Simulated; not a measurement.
Input file:

```
crystal:
  lattice:
    - [4.0343675303, 0.0, 0.0]
    - [0.0, 4.0343675303, 0.0]
    - [0.0, 0.0, 4.9938699224]
  atoms:
    - { symbol: Pb, position: [0.0, 0.5, 0.2377173499] }
    - { symbol: Pb, position: [0.5, 0.0, 0.7622826501] }
    - { symbol: O, position: [0.0, 0.0, 0.0] }
    - { symbol: O, position: [0.5, 0.5, 0.0] }
kpoints:
  mp_grid: { grid: [6, 6, 6] }
hamiltonian:
  xc: pbe
  dispersion: d4
scf:
  occupations: { method: fermi_dirac, width: 0.02 }
relax:
  f_tol: 0.005
  cell: {}
output:
  write_density: true
  write_potential: true
  elf: true
  volumetric_format: npy
```

Run with:

```sh
dft run input.yaml --threads 2 --pin off --max-ram 2211MiB --backend cpu --events-out ev --progress --plain --runs-dir out
```

Below, planes, directions and counts refer to the conventional cell (a = 4.03 Å, b = 4.03 Å, c = 4.96 Å, α = 90.00°, β = 90.00°, γ = 90.00°).

The fields are those of the relaxed geometry.

Space group P4/nmm; started from the measured structure prototype, which need not be the ambient phase.

Method: DFT, PBE-D4, plane waves, PAW.

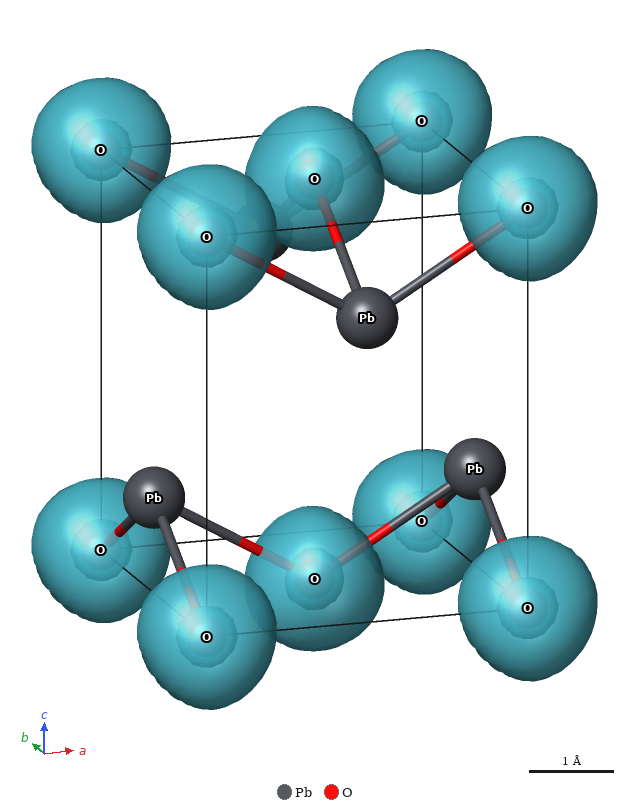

PbO. Isosurface of the ELF at 0.7 (cyan), seen slightly off an axis. Only the valence region is drawn (cores and ρ < 0.01 e/Å³ removed). Sticks mark near contacts.

Core electrons are frozen (PAW), and the valence fields are smoothed inside the atomic spheres.

Question: Describe the localisation domains.

Answer: At this value the surface marks out two regions wrapped around O (the valence shell of each), counted in one cell of 4 atoms. Any copies at cell faces, edges or corners count once.

Values along some short contacts:
Pb–O (2.34 Å): the ELF peaks at about 0.85 in the valence shell of O, 0.6 Å from its nucleus, and drops to about 0.20 between the two atoms.

Run time: the PBE-D4 relaxation behind this (4 atoms in its input) needed 30 s of wall time on 2 threads (processor not recorded). The program was a development build.
